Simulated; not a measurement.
Ge$_{5}$H$_{2}$: geometry relaxation (part 2 of 3)

Ge$_{5}$H$_{2}$ (slab, 28 atoms in the cell); DFT LDA, scalar-relativistic, plane waves, PAW, no spin polarisation; cutoff 420 eV, 3×3×1 k-mesh, Gaussian smearing of 0.05 eV. The structure derives from an entry of the Crystallography Open Database. The input holds or restrains some coordinates.

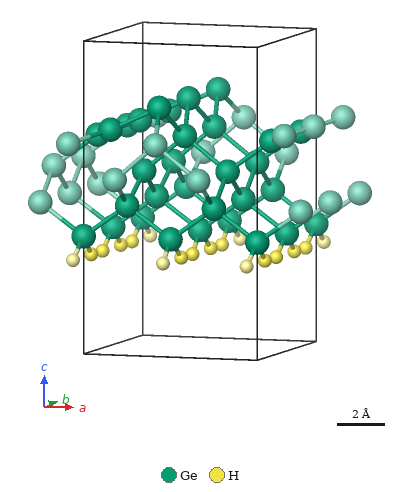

Figure 1. The geometry at step 4 of the log (ball-and-stick view of the cell of the calculation, with the vacuum cut short, seen slightly off an axis; neighbours outside the cell are drawn fainter).

```
WARN: The output density's exchange-correlation potential varies sharply where the density is thin. Do not read a vacuum level from v_tot or v_xc, or from such a field of the output density. On a cell that repeats whose density bears no net charge and no dipole along the vacuum's axis use v_es (v_loc + v_h of the components); under efield.dipole_correction with no amplitude use v_es + v_field, which holds any external_charges[].barrier, or the levels of the report's work_function block, which leave it out; under a non-zero efield.amplitude the vacuum is tilted and has no level; on a cell that repeats and bears such a dipole with no correction it is tilted too, and efield.dipole_correction with no amplitude gives each side of its ramp a level where efield: is served; in a cell that repeats whose density bears a net charge (total_charge, or a fill off its count) it is curved and has none; of a slab under crystal.periodic whose density bears no net charge use v_es, which has a level on each side, short of where the two are joined; of another it falls or rises all the way out and has none; of a slab beside external_charges read slab_vacuum_level instead, which it has where they leave it neutral. The grid or the basis barely resolves most such structure, and the values can differ between equally converged runs; as a rule a tighter scf.convergence.dr2_threshold does not remove it. Where the density itself ripples (under the LDA too) a higher basis.ecutwfc lessens it. The files hold the spikes' plane waves up to the density's cutoff. Files: v_tot_of_output_density and the like, and their columns of v_z.tsv (output.write_potential); v_xc_of_output_density and the like, and their columns of v_comp_z.tsv (output.write_potential_components). Measured: with its Gaussian average of σ = 0.25 Å subtracted twice, the exchange-correlation potential is over 0.1 eV at 1173 of the grid points where the equally averaged density (valence and model cores) is under 1e-3 e/Å³, and 0.258 eV at the most among them, at an averaged density of 5.9e-5 e/Å³. The input density's (outcome.potential() and, of a run that writes arrays, v_tot and v_xc) is over 0.1 eV, so measured, at 1166 points of its own thin density, 0.258 eV at the most. See output.write_potential in the manual, Limitations
SCF converged after 7 iterations
Free energy (F): -84431.704983 eV
Harris-Foulkes:  -84431.704983 eV  (|F-HF|=1.53e-8)
Internal energy: -84431.704983 eV  (E = F + TS)
E sigma→0 (E₀):  -84431.704983 eV
Fermi energy:    0.141110 eV
Dipole field:    D = -0.015703 V/Å  (p = -0.106297 e·Å, saw-weighted, corrected)
Work function:   Φ+ = 4.8404 eV   Φ− = 4.5362 eV
Levels:          The Fermi level and band energies are counted from a zero that moves with the ramp; work functions are not
--- Per-component energies (eV) ---
  E_band       = -5327.135854
  E_kinetic    = 2346.224546
  E_local      = -210411.012705  (includes V_loc(G=0)·N_el)
  E_nonlocal   = 8439.825878
  E_hartree    = 101010.249102
  E_xc         = -1573.405283
  E_vxc        = -1392.605166  (∫ρ·V_xc dr)
  E_paw        = -38822.362955  (= ΣΔE_a)
  E_vpaw       = -6330.919369  (= ΣTr[D̂ρ^β])
  E_aug_tail   = -0.003787  (compensation charges beyond the density's cutoff)
  E_efield     = 0.000835  (sawtooth field / dipole correction)
  E_vefield    = 0.887807  (∫n·V_field dr)
  E_ewald      = 54540.612862
  E_core_change = 38.166525  (= ΣΔE_core)
  E_smearing   = -0.000000  (= −TS)
  E_closure    = 0.000000  (closes the sum)
  Σ components = -84431.704983   (vs F -84431.704983, Δ=0.00e0)
--- Forces (eV/Å), atoms counted from 1 ---
  atom   1  Ge     0.08748750     0.00000000     0.17873715
  atom   2  Ge     0.08893651     0.00000000     0.17853757
  atom   3  Ge    -0.14142314     0.00000000     0.23390424
  atom   4  Ge    -0.14114855     0.00000000     0.23424775
  atom   5  Ge     0.01842750     0.00000000    -0.02524498
  atom   6  Ge     0.01360381     0.00000000    -0.03040213
  atom   7  Ge    -0.01778105     0.00000000    -0.99296876
  atom   8  Ge    -0.01654973     0.00000000    -0.97404622
  atom   9  Ge    -0.01183460    -0.00598332    -0.01066219
  atom  10  Ge    -0.01183460     0.00598332    -0.01066219
  atom  11  Ge     0.00494018     0.00709841     0.00144455
  atom  12  Ge     0.00494018    -0.00709841     0.00144455
  atom  13  Ge     0.00370347     0.00678636    -0.01236671
  atom  14  Ge     0.00370347    -0.00678636    -0.01236671
  atom  15  Ge     0.00588849    -0.00227605     0.00562829
  atom  16  Ge     0.00588849     0.00227605     0.00562829
  atom  17  Ge    -0.01817662     0.00000000     0.56651533
  atom  18  Ge     0.01793560     0.00000000     0.58135914
  atom  19  Ge     0.00558458     0.00000000     0.01222363
  atom  20  Ge    -0.00517888     0.00000000    -0.01521229
  atom  21  H     -0.03292591    -0.01747559     0.00084027
  atom  22  H     -0.03292591     0.01747559     0.00084027
  atom  23  H     -0.03366639    -0.01722142     0.00121281
  atom  24  H     -0.03366639     0.01722142     0.00121281
  atom  25  H      0.05902393     0.02975272     0.01958088
  atom  26  H      0.05902393    -0.02975272     0.01958088
  atom  27  H      0.05900262     0.02925958     0.02056041
  atom  28  H      0.05900262    -0.02925958     0.02056041
  max |Σ_I F_I| component: 1.27e-4 eV/Å
--- Band table (eV) ---
  k-point 0: bands = ["-24.9506", "-24.9413", "-24.9072", "-24.9018", "-24.8673", "-24.8628", "-24.8601", "-24.8552", "-24.8244", "-24.8222", "-24.6271", "-24.6127", "-24.6087", "-24.6064", "-24.6062", "-24.5904", "-24.5802", "-24.5747", "-24.5679", "-24.5543", "-24.5543", "-24.5449", "-24.5185", "-24.5178", "-24.5103", "-24.5098", "-24.5037", "-24.5033", "-24.5016", "-24.4830", "-24.4560", "-24.4552", "-24.4449", "-24.4440", "-24.4319", "-24.4249", "-24.4234", "-24.4190", "-24.4127", "-24.4068",
      "-24.3999", "-24.3903", "-24.3863", "-24.3823", "-24.3786", "-24.3627", "-24.3580", "-24.3491", "-24.3485", "-24.3410", "-24.3326", "-24.3303", "-24.3269", "-24.3199", "-24.3127", "-24.2987", "-24.2853", "-24.2788", "-24.2745", "-24.2663", "-24.2107", "-24.2043", "-24.1972", "-24.1969", "-24.1920", "-24.1855", "-24.1767", "-24.1760", "-24.1725", "-24.1714", "-24.1635", "-24.1606", "-24.1599", "-24.1581", "-24.1496", "-24.1480", "-24.1434", "-24.1386", "-24.1364", "-24.1360",
      "-24.1278", "-24.1224", "-24.1201", "-24.1195", "-24.1172", "-24.1077", "-24.1008", "-24.0960", "-24.0869", "-24.0840", "-23.9123", "-23.9001", "-23.8977", "-23.8959", "-23.8849", "-23.8794", "-23.8382", "-23.8375", "-23.8361", "-23.8109", "-12.5213", "-11.2309", "-10.6437", "-10.6050", "-10.5685", "-9.9731", "-9.6838", "-9.6478", "-9.1602", "-8.7460", "-8.7087", "-8.5155", "-8.3854", "-7.2131", "-7.1633", "-6.9406", "-6.7846", "-6.4363", "-5.6585", "-5.5132",
      "-5.0355", "-4.3158", "-3.9328", "-3.6059", "-3.3802", "-2.9961", "-2.9209", "-2.8505", "-2.6562", "-2.3970", "-2.3149", "-2.1252", "-1.8638", "-1.7476", "-1.6939", "-1.3955", "-1.1540", "-1.1500", "-1.0433", "-0.9105", "-0.8324", "-0.5556", "-0.5130", "-0.3321", "0.3951", "0.6366", "0.8002", "1.1092", "1.2754", "1.6330", "1.7799", "1.9289", "2.0801", "2.1157", "2.2534", "2.6111", "3.0300", "3.3119", "3.4755", "3.5570",
      "3.7568", "3.8006", "3.8989", "3.9080", "4.0496", "4.1492", "4.1915", "4.3623", "4.4312", "4.7461", "4.7576", "4.8201", "5.0311"]
  k-point 1: bands = ["-24.9485", "-24.9438", "-24.9061", "-24.9032", "-24.8725", "-24.8701", "-24.8581", "-24.8553", "-24.8168", "-24.8150", "-24.6258", "-24.6207", "-24.6188", "-24.6161", "-24.5924", "-24.5906", "-24.5835", "-24.5794", "-24.5597", "-24.5551", "-24.5514", "-24.5467", "-24.5178", "-24.5142", "-24.5099", "-24.5089", "-24.5025", "-24.4981", "-24.4881", "-24.4799", "-24.4559", "-24.4549", "-24.4445", "-24.4353", "-24.4333", "-24.4277", "-24.4214", "-24.4200", "-24.4166", "-24.4111",
      "-24.4074", "-24.4058", "-24.3784", "-24.3749", "-24.3727", "-24.3609", "-24.3588", "-24.3506", "-24.3456", "-24.3390", "-24.3382", "-24.3317", "-24.3300", "-24.3276", "-24.3270", "-24.3193", "-24.2757", "-24.2700", "-24.2664", "-24.2633", "-24.2095", "-24.2045", "-24.2013", "-24.1990", "-24.1900", "-24.1869", "-24.1754", "-24.1746", "-24.1718", "-24.1712", "-24.1632", "-24.1619", "-24.1589", "-24.1579", "-24.1472", "-24.1463", "-24.1412", "-24.1385", "-24.1373", "-24.1365",
      "-24.1260", "-24.1221", "-24.1219", "-24.1205", "-24.1143", "-24.1095", "-24.0998", "-24.0971", "-24.0866", "-24.0846", "-23.9085", "-23.9007", "-23.8995", "-23.8970", "-23.8834", "-23.8804", "-23.8492", "-23.8441", "-23.8200", "-23.8112", "-12.2816", "-11.5864", "-11.0356", "-10.5567", "-10.3467", "-9.7459", "-9.7401", "-9.4920", "-9.1450", "-9.0044", "-8.9684", "-8.9571", "-7.6097", "-7.3810", "-7.2180", "-6.6939", "-6.2405", "-6.0631", "-5.3303", "-4.9014",
      "-4.7828", "-4.5891", "-4.2371", "-3.7721", "-3.5123", "-3.4602", "-3.3903", "-3.1501", "-2.7849", "-2.7232", "-2.4972", "-2.3423", "-2.1797", "-2.1035", "-1.9105", "-1.7136", "-1.4868", "-1.4854", "-1.1888", "-1.1158", "-0.7990", "-0.7218", "-0.6580", "-0.1240", "0.8530", "1.2057", "1.3422", "1.5479", "1.7421", "1.7497", "2.0659", "2.1654", "2.4129", "2.5178", "2.8723", "2.9268", "3.2102", "3.3098", "3.3610", "3.4780",
      "3.8027", "3.8557", "3.9868", "4.1182", "4.3242", "4.3877", "4.4288", "4.6503", "4.7076", "4.8870", "4.9929", "5.0531", "5.1171"]
  k-point 2: bands = ["-24.9506", "-24.9414", "-24.9072", "-24.9018", "-24.8673", "-24.8628", "-24.8601", "-24.8552", "-24.8244", "-24.8222", "-24.6292", "-24.6146", "-24.6068", "-24.6063", "-24.6060", "-24.5905", "-24.5797", "-24.5752", "-24.5750", "-24.5636", "-24.5485", "-24.5296", "-24.5198", "-24.5161", "-24.5101", "-24.5095", "-24.5078", "-24.5041", "-24.4971", "-24.4796", "-24.4588", "-24.4551", "-24.4463", "-24.4449", "-24.4349", "-24.4281", "-24.4247", "-24.4238", "-24.4128", "-24.4128",
      "-24.3930", "-24.3921", "-24.3860", "-24.3824", "-24.3635", "-24.3586", "-24.3496", "-24.3491", "-24.3489", "-24.3416", "-24.3301", "-24.3278", "-24.3269", "-24.3245", "-24.3134", "-24.3040", "-24.2874", "-24.2776", "-24.2732", "-24.2678", "-24.2107", "-24.2040", "-24.1971", "-24.1965", "-24.1895", "-24.1852", "-24.1788", "-24.1777", "-24.1742", "-24.1725", "-24.1614", "-24.1601", "-24.1596", "-24.1572", "-24.1571", "-24.1489", "-24.1485", "-24.1471", "-24.1437", "-24.1378",
      "-24.1304", "-24.1227", "-24.1225", "-24.1194", "-24.1100", "-24.1038", "-24.0962", "-24.0919", "-24.0829", "-24.0801", "-23.9122", "-23.9001", "-23.8977", "-23.8959", "-23.8849", "-23.8794", "-23.8382", "-23.8375", "-23.8361", "-23.8109", "-12.3932", "-11.3956", "-10.8430", "-10.4360", "-10.3918", "-10.1147", "-9.7960", "-9.6067", "-9.4507", "-9.3082", "-9.0170", "-7.6492", "-7.4020", "-7.2432", "-6.9404", "-6.8577", "-6.7746", "-6.4179", "-5.6665", "-5.5888",
      "-5.4549", "-4.3184", "-3.6702", "-3.6001", "-3.3362", "-3.0351", "-2.8445", "-2.8186", "-2.6122", "-2.5966", "-2.4145", "-2.3172", "-2.1591", "-2.0692", "-2.0174", "-1.9105", "-1.8815", "-1.3403", "-1.2002", "-1.0864", "-0.8682", "-0.6180", "-0.5819", "-0.1644", "0.4024", "0.7719", "1.0186", "1.4011", "1.7315", "1.8558", "2.1326", "2.1385", "2.4510", "2.6530", "2.6714", "3.0559", "3.2048", "3.2240", "3.5334", "3.7050",
      "3.7770", "3.8984", "4.1265", "4.1693", "4.1928", "4.2313", "4.5265", "4.5394", "4.5904", "4.6337", "4.7003", "4.9188", "5.0999"]
  k-point 3: bands = ["-24.9485", "-24.9438", "-24.9061", "-24.9032", "-24.8725", "-24.8701", "-24.8581", "-24.8553", "-24.8168", "-24.8150", "-24.6273", "-24.6206", "-24.6197", "-24.6167", "-24.5924", "-24.5896", "-24.5844", "-24.5799", "-24.5691", "-24.5643", "-24.5405", "-24.5319", "-24.5189", "-24.5147", "-24.5091", "-24.5083", "-24.5015", "-24.4953", "-24.4924", "-24.4797", "-24.4566", "-24.4544", "-24.4455", "-24.4384", "-24.4365", "-24.4296", "-24.4261", "-24.4210", "-24.4205", "-24.4124",
      "-24.4037", "-24.4006", "-24.3797", "-24.3760", "-24.3611", "-24.3550", "-24.3483", "-24.3473", "-24.3456", "-24.3406", "-24.3394", "-24.3325", "-24.3314", "-24.3305", "-24.3255", "-24.3233", "-24.2770", "-24.2708", "-24.2668", "-24.2636", "-24.2093", "-24.2037", "-24.2018", "-24.1987", "-24.1878", "-24.1856", "-24.1771", "-24.1769", "-24.1739", "-24.1734", "-24.1620", "-24.1617", "-24.1566", "-24.1561", "-24.1549", "-24.1516", "-24.1463", "-24.1451", "-24.1420", "-24.1385",
      "-24.1287", "-24.1248", "-24.1215", "-24.1198", "-24.1086", "-24.1052", "-24.0954", "-24.0928", "-24.0826", "-24.0806", "-23.9085", "-23.9007", "-23.8995", "-23.8970", "-23.8834", "-23.8804", "-23.8492", "-23.8441", "-23.8200", "-23.8112", "-12.1486", "-11.4336", "-11.1800", "-10.6521", "-10.5826", "-10.1842", "-9.9355", "-9.5524", "-9.0926", "-8.8148", "-8.8026", "-8.3585", "-7.7021", "-7.0964", "-7.0145", "-6.5893", "-6.2979", "-5.7860", "-5.6318", "-4.8897",
      "-4.6536", "-4.5645", "-4.0138", "-3.8685", "-3.5532", "-3.5186", "-3.2522", "-3.1498", "-3.1412", "-2.9712", "-2.8117", "-2.5263", "-2.4062", "-2.1757", "-2.0386", "-1.9367", "-1.9018", "-1.6052", "-1.3927", "-1.2386", "-1.1110", "-0.8532", "-0.7654", "-0.1184", "1.0184", "1.3293", "1.6908", "1.8275", "2.0464", "2.3739", "2.6192", "2.6481", "2.8904", "2.9294", "3.0816", "3.1363", "3.3543", "3.3953", "3.5560", "3.6507",
      "3.6889", "3.8475", "4.0351", "4.2462", "4.3615", "4.4170", "4.4521", "4.7048", "4.8839", "4.8912", "4.9371", "5.1847", "5.3567"]
--- Relaxed structure (4 steps of the walk, 4 accepted, 0 SCFs on fresh bases) ---
  F+E_penalty+E_count = -84431.70498286 eV   max|allowed force component| = 1.818e-2 eV/Å
  atoms:
    - { symbol: Ge, position: [0.5, 0.5, 0.253192968] }
    - { symbol: Ge, position: [0.5, 0.0, 0.253192968] }
    - { symbol: Ge, position: [0.0, 0.5, 0.253192968] }
    - { symbol: Ge, position: [0.0, 0.0, 0.253192968] }
    - { symbol: Ge, position: [0.7500000000000001, 0.5, 0.325720406] }
    - { symbol: Ge, position: [0.7500000000000001, 0.0, 0.325720406] }
    - { symbol: Ge, position: [0.25, 0.5, 0.325720406] }
    - { symbol: Ge, position: [0.25, 0.0, 0.325720406] }
    - { symbol: Ge, position: [0.7436954496408824, 0.7500664689722023, 0.3985699457374905] }
    - { symbol: Ge, position: [0.7436954496408824, 0.24993353102779778, 0.3985699457374905] }
    - { symbol: Ge, position: [0.26315277991815056, 0.7498704379187999, 0.39392648009967085] }
    - { symbol: Ge, position: [0.26315277991815056, 0.25012956208120024, 0.39392648009967085] }
    - { symbol: Ge, position: [-0.004182639441419059, 0.750091952745793, 0.4712202017284047] }
    - { symbol: Ge, position: [-0.004182639441419059, 0.2499080472542071, 0.4712202017284047] }
    - { symbol: Ge, position: [0.49786106707427163, 0.7497198383781384, 0.47517183374746363] }
    - { symbol: Ge, position: [0.49786106707427163, 0.25028016162186184, 0.47517183374746363] }
    - { symbol: Ge, position: [0.15436673697949502, 0.0, 0.4951144324] }
    - { symbol: Ge, position: [0.1535416929008777, 0.5, 0.4951144324] }
    - { symbol: Ge, position: [0.4345858992036021, 0.0, 0.5479196461144357] }
    - { symbol: Ge, position: [0.43407580140630886, 0.5, 0.5483528367692521] }
    - { symbol: H, position: [0.5090621173000001, 0.6542935074, 0.20559867520000003] }
    - { symbol: H, position: [0.5090621173000001, 0.3457064926000001, 0.20559867520000003] }
    - { symbol: H, position: [0.5090621173000001, 0.1542935074, 0.20559867520000003] }
    - { symbol: H, position: [0.5090621173000001, -0.1542935074, 0.20559867520000003] }
    - { symbol: H, position: [-0.009062117300000002, 0.3457064926000001, 0.20559867520000003] }
    - { symbol: H, position: [-0.009062117300000002, 0.6542935074, 0.20559867520000003] }
    - { symbol: H, position: [-0.009062117300000002, -0.1542935074, 0.20559867520000003] }
    - { symbol: H, position: [-0.009062117300000002, 0.1542935074, 0.20559867520000003] }
```

Timing: the LDA relaxation behind this (28 atoms in its input) took 63 s of wall time on 4 threads of Intel Xeon 6975P-C (Granite Rapids), with a peak memory of 3.3 GiB. The command was `dft run input.yaml --threads 4 --pin off --max-ram 12288MiB --backend cpu --events-out ev --progress --plain --runs-dir out`. The host was shared, and the program was a development build.
